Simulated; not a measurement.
TaAs2: several calculations on one system

**1. Relaxation**

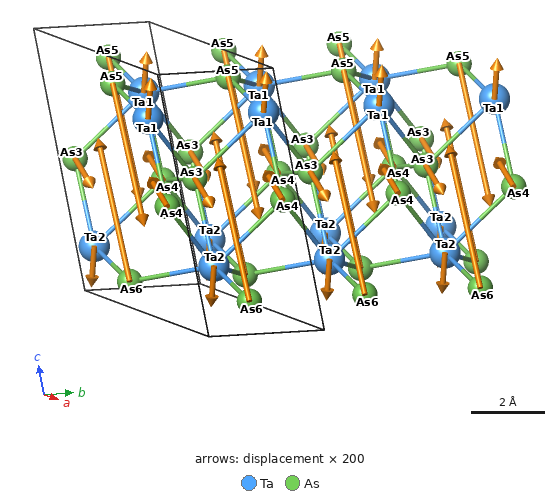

This is a relaxation of crystalline TaAs2 (set up in C2/m). The starting structure is drawn; orange arrows show the displacements (the part carried along by the change of the cell is left out), 200 times their true length.

The picture is a ball-and-stick view of the conventional cell (2 times the calculation's cell), repeated 1 × 3 × 1 with one cell outlined, seen slightly off an axis. Lengths and directions refer to the drawn axes.

All numbers below come from an electronic-structure code, DFT PBEsol, scalar-relativistic, plane waves, PAW. Settings: plane-wave cutoff 420 eV; k-point mesh 12 × 12 × 6; occupations gaussian; smearing width 0.1 eV; no spin polarisation; cell and atoms relaxed; force threshold 0.005 eV/Å; at most 80 steps.

Q: Atoms of which element are displaced furthest, and by how much?

A: Arsenic: up to 0.022 Å, against 0.006 Å for tantalum.

Q: Describe the change and its energy.

A: The energy falls by 5.6 meV per atom in 3 accepted moves (6 points after the start). The largest force component goes from 0.16 to 0.0011 eV/Å. The pressure goes from −3.15 to −0.01 GPa. The line search rejected the trial steps at points 1, 3 of the run, counted from 0. The SCF was repeated once at an unchanged geometry on a basis and grid sized afresh for the cell, which shifted the energy by 0.1 meV per atom at most. The largest moves relative to the cell, 0.022 Å, are those of As5 and As6. As6 goes along +c. Largest moves by element: As 0.022 Å, Ta 0.006 Å. The volume changes by −2.4 %, with a 9.367 → 9.333 Å (−0.4 %), b 3.420 → 3.369 Å (−1.5 %), c 7.801 → 7.747 Å (−0.7 %), β 119.8° → 119.7°. Among the contacts that change: Ta1–Ta1 3.420 → 3.369 Å, Ta1–As5 2.743 → 2.715 Å, Ta1–Ta2 3.017 → 2.995 Å, Ta1–As5 (another image) 2.708 → 2.691 Å. The space group stays C2/m (No. 12). The run took 18 min on 1 thread of Intel(R) Xeon(R) Processor @ 2.50GHz (Skylake/Cascade Lake) (shared host), peak memory 1.1 GiB.

**2. Relaxation**

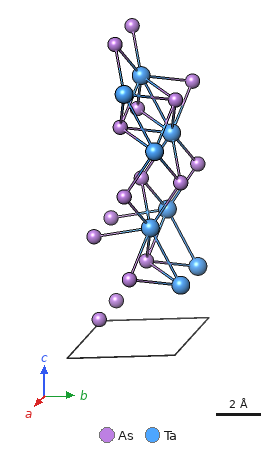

Starting structure of a slab of composition TaAs2 (cut from the C2/m phase). Style: ball-and-stick. Shown: the 2 × 1 repeat of the cell, outlined in the plane, without the vacuum, slightly off an axis.

Case: (0 0 1) slab, atoms relaxed. The slab is the (0 0 1) face of TaAs2.

Level of theory: DFT PBEsol, scalar-relativistic, plane waves, PAW.

The input:
```yaml
crystal:
  lattice:
    - [3.3688149857, 0.0, 0.0]
    - [-1.6844074928, 4.6666642635, 0.0]
    - [0.0, 0.0, 28.0955925937]
  atoms:
    - { symbol: As, position: [0.0762915733, 0.1525831465, 0.2669457843] }
    - { symbol: Ta, position: [0.4874822128, 0.9749644256, 0.3334032125] }
    - { symbol: As, position: [0.7715477126, 0.5430954252, 0.3541620331] }
    - { symbol: As, position: [0.0497983132, 0.0995966265, 0.4062288375] }
    - { symbol: Ta, position: [0.333863813, 0.6677276261, 0.4269876581] }
    - { symbol: As, position: [0.7450544526, 0.4901089051, 0.4934450863] }
    - { symbol: As, position: [0.4869645862, 0.9739291724, 0.5065549137] }
    - { symbol: Ta, position: [0.8981552257, 0.7963104514, 0.5730123419] }
    - { symbol: As, position: [0.1822207255, 0.364441451, 0.5937711625] }
    - { symbol: As, position: [0.4604713262, 0.9209426523, 0.6458379669] }
    - { symbol: Ta, position: [0.7445368259, 0.4890736519, 0.6665967875] }
    - { symbol: As, position: [0.1557274655, 0.311454931, 0.7330542157] }
basis:
  ecutwfc: 420
kpoints:
  mp_grid: { grid: [11, 8, 1] }
hamiltonian:
  xc: pbesol
scf:
  occupations: { method: gaussian, width: 0.1 }
output:
  forces: true
  eigenvalues: true
relax:
  adjacent_minimum: "off"
  f_tol: 0.02
  max_steps: 60
efield:
  axis: 3
  dipole_correction: true
  ramp_width: 0.04
```

Run as
```bash
dft run input.yaml --threads 1 --pin off --max-ram 2560MiB --backend cpu --events-out ev --progress --plain --runs-dir out
```

Where does the relaxation end?

The largest moves relative to the layer's centre, 0.84 Å, are those of As1 and As12. As12 goes at 60° to the normal (−c side). Largest moves by element: As 0.84 Å, Ta 0.06 Å. The cell doesn't change. Near-neighbour distances that change, for instance: As10–As12 3.488 → 2.829 Å, As3–Ta5 2.713 → 2.755 Å, Ta2–Ta5 2.995 → 3.030 Å, As10–Ta11 2.715 → 2.688 Å. Over 6 accepted moves (8 points after the start) the energy falls by 0.474 eV per cell of the calculation. The largest force component goes from 0.55 to 0.015 eV/Å. The line search rejected the trial step at point 5 of the run, counted from 0. 1 step only repeated the SCF at the same geometry. Cost: 57 min on 1 thread of Intel(R) Xeon(R) Processor @ 2.50GHz (Skylake/Cascade Lake), on a shared host, peak memory 1.7 GiB.

The end point in the same view:

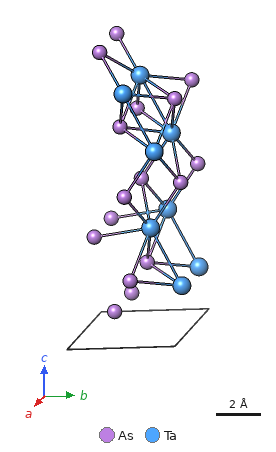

**3. A change**

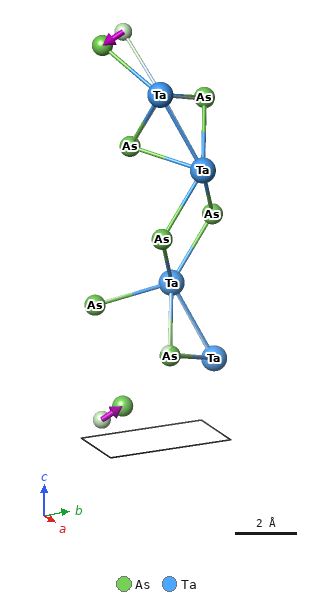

A (0 0 1) slab of TaAs2 as cut from the relaxed bulk, drawn pale, and a changed version of it, drawn solid. The purple arrows show how the atoms are displaced, at true length. Style: ball-and-stick. Shown: the cell of the calculation, outlined in the plane, without the vacuum, slightly off an axis.

Level of theory: DFT PBEsol, scalar-relativistic, plane waves, PAW. Settings: plane-wave cutoff 420 eV; occupations gaussian; smearing width 0.1 eV; no spin polarisation. The k-mesh is chosen for each cell (11×8×5, 11×8×1).

Describe the change and its computed effect.

Answer. The atoms of the slab are relaxed at the bulk's in-plane cell. The surface energy (mean of the two faces) falls from 1.99 to 1.74 J/m². The top spacing, between the As and Ta planes, goes from 1.87 to 1.43 Å (−23.4 %), the bottom one (As to Ta) from 1.87 to 1.43 Å (−23.4 %). The cell stays as it was. The largest moves relative to the layer's centre, 0.84 Å, are those of As atoms. Largest moves by element: As 0.84 Å, Ta 0.06 Å. Among the bonded contacts that change: As–Ta 2.714 → 2.688 to 2.756 Å, Ta–Ta 2.995 → 3.030 Å, As–Ta 2.649 → 2.640 to 2.671 Å, As–As 2.437 → 2.448 Å.
